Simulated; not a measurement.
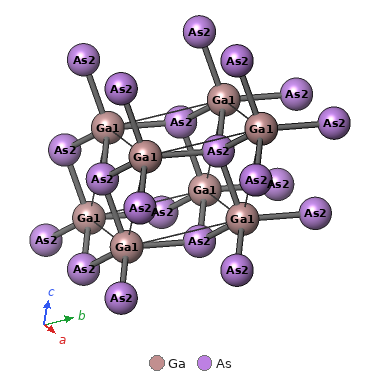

Three computed energy maps of cells of GaAs. The picture above is the structure of the first map.

Map 1

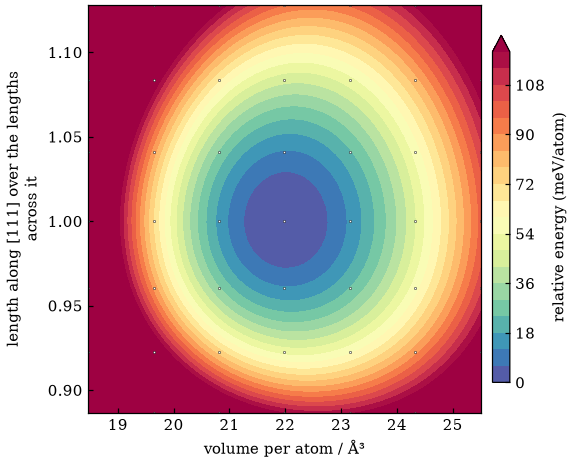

GaAs (F-43m, No. 216; 2 atoms in the cell). 
- The energy is mapped over volume and the cell's shape.
- First axis: volume per atom. Second axis: length along [111] over the lengths across it, relative to the cubic cell.
- Nothing is relaxed (fractional coordinates fixed).
- The scan uses a 7 × 7 grid.
- Points are written as (first, second).
- All energies are given in meV/atom relative to the lowest grid point.
- The band gap closes in part of the range.
- Computed with an electronic-structure code, DFT LDA, scalar-relativistic, plane waves, PAW. Settings: cutoff 420 eV, k-mesh 12×12×12, gaussian smearing 0.05 eV, no spin polarisation.

Drawn: filled contours, dots at the grid points, one colour for all values above the top of the scale. Between grid points the surface is interpolated.

Map 2

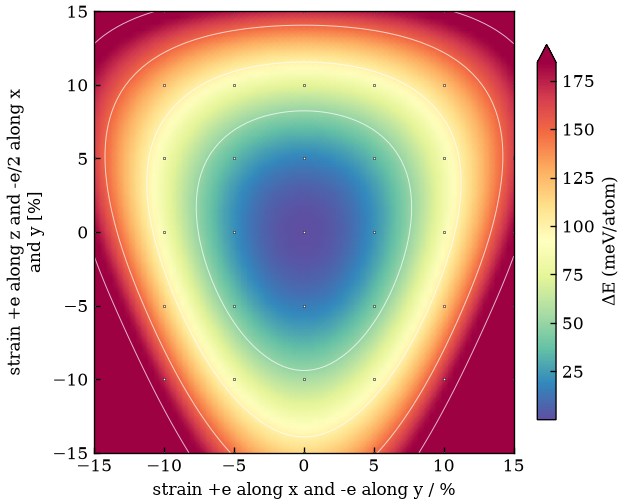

GaAs (F-43m, No. 216; 2 atoms in the cell). The energy is mapped over two homogeneous strains. First axis: strain +e along x and -e along y. Second axis: strain +e along z and -e/2 along x and y. Nothing is relaxed (symmetry fixes all fractional coordinates). The scan uses a 7 × 7 grid; 26 points were computed and 23 follow by symmetry. Points are written as (first, second). All energies are given in meV/atom relative to the lowest grid point. The band gap closes in part of the range. The calculation used an electronic-structure code, DFT LDA, scalar-relativistic, plane waves, PAW. Settings: cutoff 420 eV, k-mesh 10×10×10, gaussian smearing 0.05 eV, no spin polarisation.

The picture shows a smooth colour map with a few white contour lines, dots at the grid points, one colour for all values above the top of the scale. Between grid points the surface is interpolated.

Map 3

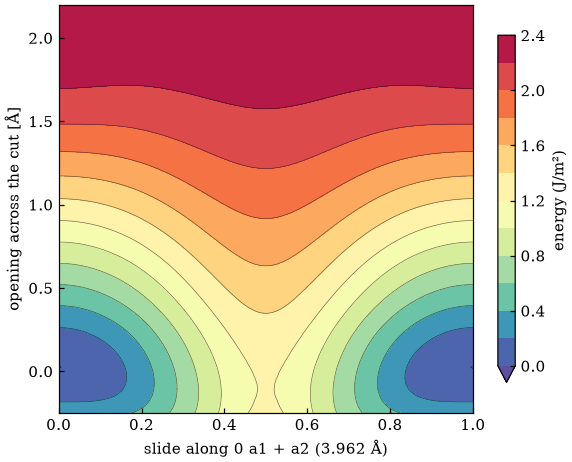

GaAs (F-43m, No. 216; 6 atoms in the cell). Rigid slide and opening across a plane, one cut a cell; the plane is (1 −1 1) of the conventional cell, and the faces at the cut hold As and Ga. First axis: slide along 0 a1 + a2 (3.962 Å). Second axis: opening across the cut. Nothing is relaxed (rigid halves). The grid has 6 × 5 points; 20 points were computed and 10 follow by symmetry. Points are written as (first, second). All energies are given in J/m² relative to the lowest grid point. The band gap closes in part of the range. Computed with DFT LDA, scalar-relativistic, plane waves, PAW. Settings: cutoff 420 eV, k-mesh 10×10×4 in the order of the run's cell vectors, gaussian smearing 0.05 eV, no spin polarisation.

In the figure: filled contours. Between grid points the surface is interpolated.

Q: What does each map show?

A: Map 1: The lowest grid point is at (21.98 Å³, 1.000). No other kind of well shows on this grid. The highest grid point, (18.47 Å³, 0.886), lies 356 meV/atom above the lowest. Round the minimum the two coordinates are nearly uncoupled.
Map 2: The lowest grid point is at (0 %, 0 %). It is the only kind of minimum in the scanned range. The highest grid point, (−15 %, −15 %), lies 376 meV/atom above the lowest. Round the minimum the two coordinates are nearly uncoupled.
Map 3: The lowest grid point is at (0.000, 0.00 Å). It is the only kind of minimum in the scanned range. The highest grid point, (0.500, 2.20 Å), lies 2.35 J/m² above the lowest. On the interpolated surface the easiest way out of the lowest well to its copy in the next cell or period passes a barrier of about 1.2 J/m².

Q: Maps 1, 2, 3 start from a relaxed reference structure. Do they show a way to lower its energy?

A: No. In each of them the reference is the lowest point, within the accuracy of the grid, so it is stable against the distortions scanned (other distortions weren't tried).

PAW datasets: the set soft_1.

Time and hardware: 3 timed runs behind this (inputs of 2 to 6 atoms) needed 9.6 to 43 min of wall time each, on 1 to 2 threads of Arm Neoverse N1. Launch command of the longest: `dft run input.yaml --threads 2 --pin off --max-ram 4096MiB --backend cpu --events-out ev --progress --plain --runs-dir out`. The hosts were shared, so the times are rough. The program was a development build.
